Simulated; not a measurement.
Al$_{16}$As$_{15}$Se (defect cell, 32 atoms in the cell), run with an electronic-structure code.

```
crystal:
  lattice:
    - [-5.7279123196, 5.7279123196, -5.7279123196]
    - [-5.7279123196, -5.7279123196, 5.7279123196]
    - [5.7279123196, 5.7279123196, 5.7279123196]
  atoms:
    - { symbol: Al, position: [0.7403840008, 0.7404028192, 0.4902900186], spin: 0.2 }
    - { symbol: Al, position: [0.4995032612, -3.36562e-05, 0.4993279472] }
    - { symbol: Al, position: [0.4994280963, 0.749331225, 0.7496843604] }
    - { symbol: Al, position: [0.2503299599, 0.2503309058, 0.4996799567] }
    - { symbol: Al, position: [0.2596753932, 2.31054e-05, 0.7497999742], spin: 0.2 }
    - { symbol: Al, position: [0.2503667372, 0.749878571, 0.0002634267] }
    - { symbol: Al, position: [4.03384e-05, 0.499501181, 0.4993207288] }
    - { symbol: Al, position: [-1.07544e-05, 0.2594511021, 0.7497758221], spin: 0.2 }
    - { symbol: Al, position: [1.6253e-05, -7.7891e-06, 0.0093773487], spin: 0.2 }
    - { symbol: Al, position: [-9.72522e-05, 0.749297955, 0.2492718264] }
    - { symbol: Al, position: [0.749557783, 0.499398236, 0.7496500994] }
    - { symbol: Al, position: [0.7498661754, 0.2504202756, 0.0002900131] }
    - { symbol: Al, position: [0.7495247511, -5.28552e-05, 0.2491148221] }
    - { symbol: Al, position: [0.5005848017, 0.5005519016, -0.0001088549] }
    - { symbol: Al, position: [0.5003751463, 0.249755717, 0.2502262246] }
    - { symbol: Al, position: [0.2500731653, 0.5005306441, 0.2502509832] }
    - { symbol: Se, position: [-1.36977e-05, -9.5451e-05, 0.7497873412], spin: 0.2 }
    - { symbol: As, position: [0.748806407, 0.2488671269, 0.7498457667] }
    - { symbol: As, position: [0.7487232621, -0.0001004335, -0.0014910535] }
    - { symbol: As, position: [0.499971897, 0.4998062386, 0.7497043204] }
    - { symbol: As, position: [0.500024388, 0.2512052292, 0.001059581] }
    - { symbol: As, position: [0.499974885, -0.000184473, 0.2497444464] }
    - { symbol: As, position: [0.2489003399, 0.748788102, 0.7498246187] }
    - { symbol: As, position: [0.2512019817, 0.5000370754, 0.0009266343] }
    - { symbol: As, position: [0.251203918, 0.2512097384, 0.2498825881] }
    - { symbol: As, position: [0.248798675, -0.0001625002, 0.4985176721] }
    - { symbol: As, position: [-5.77307e-05, 0.7487677464, -0.0012815347] }
    - { symbol: As, position: [3.84947e-05, 0.499871953, 0.2497714469] }
    - { symbol: As, position: [-9.30122e-05, 0.2488493257, 0.4985556117] }
    - { symbol: As, position: [0.7511713794, 0.7511608361, 0.249803266] }
    - { symbol: As, position: [0.7510381406, 0.4997658451, 0.5006917786] }
    - { symbol: As, position: [0.4998671054, 0.7510488801, 0.500852081] }
  host:
    lattice:
      - [0.0, 2.8639561598, 2.8639561598]
      - [2.8639561598, 0.0, 2.8639561598]
      - [2.8639561598, 2.8639561598, 0.0]
    atoms:
      - { symbol: Al, position: [0.0, 0.0, 0.0] }
      - { symbol: As, position: [0.75, 0.75, 0.75] }
basis:
  ecutwfc: "120 eV"
  xc_grid: 2
kpoints:
  mp_grid: { grid: [2, 2, 2], shift: [0.5, 0.5, 0.5] }
hamiltonian:
  xc: pbe
scf:
  occupations: { method: gaussian, width: 0.01 }
  max_iter: 50
output:
  forces: true
  eigenvalues: true
magnetization:
  spin_polarized: true
```

Command:
```bash
dft run input.yaml --threads 4 --pin off --max-ram 10240MiB --backend cpu --events-out ev --progress --plain --runs-dir out
```

**What does the convergence history look like?**

It converged, after 15 iterations. The residual falls at every step. The program keeps the magnetisation out of the quasi-Newton mixer until iteration 8 and then restarts the mixer with it. From the first spectrum the program read the system as an insulator and chose the Resta preconditioner. The net moment stays at 0.50 μB per cell. ∫|m| ends at 0.5 μB. The input holds a fault (a cutoff far too low). The SCF closed all the same, which doesn't make the results meaningful for the real system.

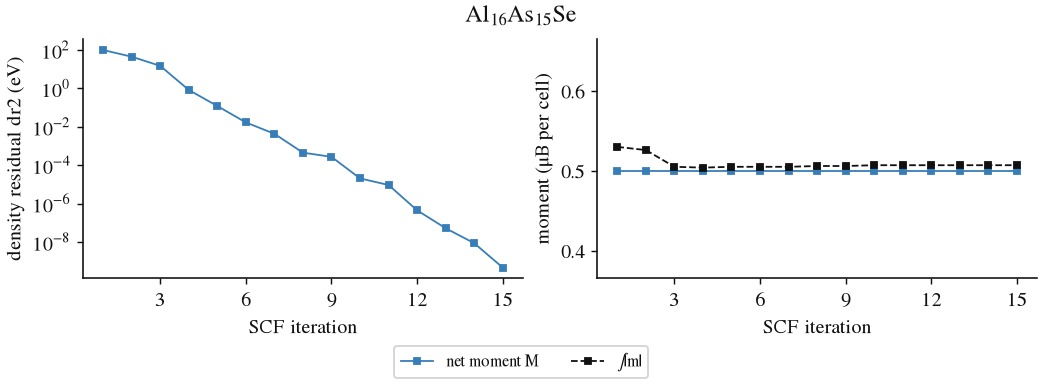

SCF iterations of a calculation: density residual dr2, magnetic moments. dr2 is the charge part; the magnetisation has a residual of its own.

Run time: the run behind this (32 atoms in its input) needed 14 s of wall time on 4 threads of Arm Neoverse V2, with a peak memory of 0.75 GiB. The machine was shared, and the program was a development build.
